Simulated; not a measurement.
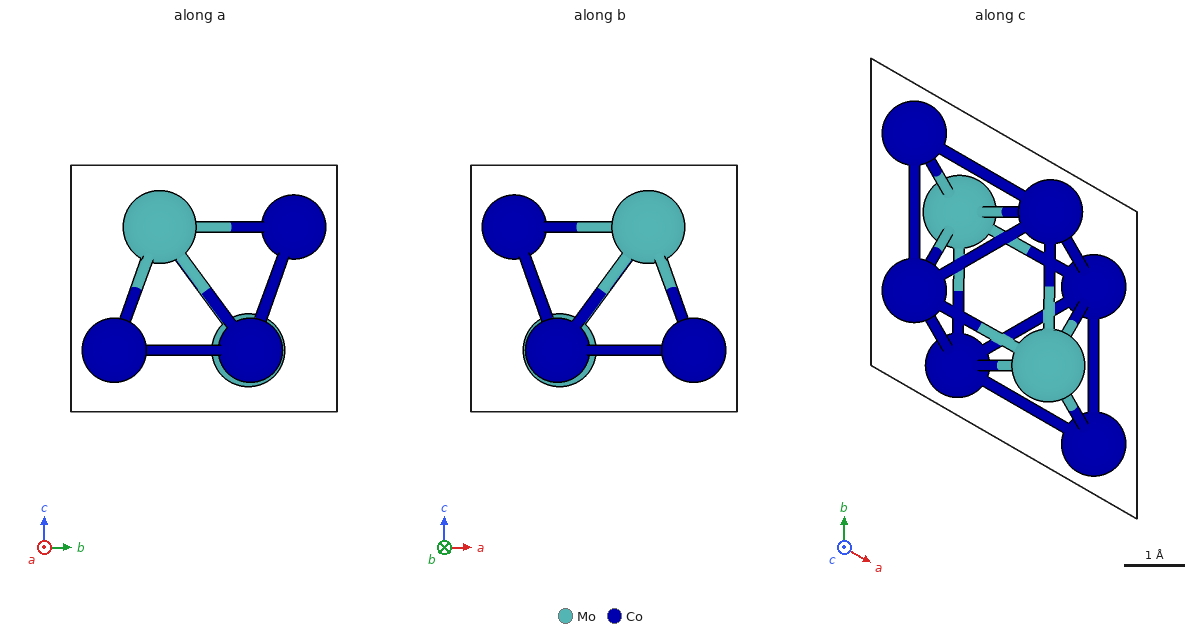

The structure above is drawn in ball-and-stick style and viewed along the a axis, along the b axis and along the c axis. The parallelepiped is the conventional unit cell.

Pairs joined by sticks: Co–Co up to 2.80 Å, Co–Mo up to 2.86 Å (cut-off distances).

> What composition does the cell have?

Co3Mo. The cell holds 6 Co, 2 Mo, counting shared atoms by their share.

> Which Bravais lattice does it have?

Primitive hexagonal.

> Which of the 230 space groups is it?

P6_3/mmc (No. 194), with Mo on 2c and Co on 6h.

It derives from a structure as deposited in the Crystallography Open Database. Earlier steps of the study may have refined or changed the cell and positions. It went into a calculation with the program.

Cost: the run behind this (8 atoms in its input) took 17 s of wall time on 2 threads (processor not recorded). The program was a development build.
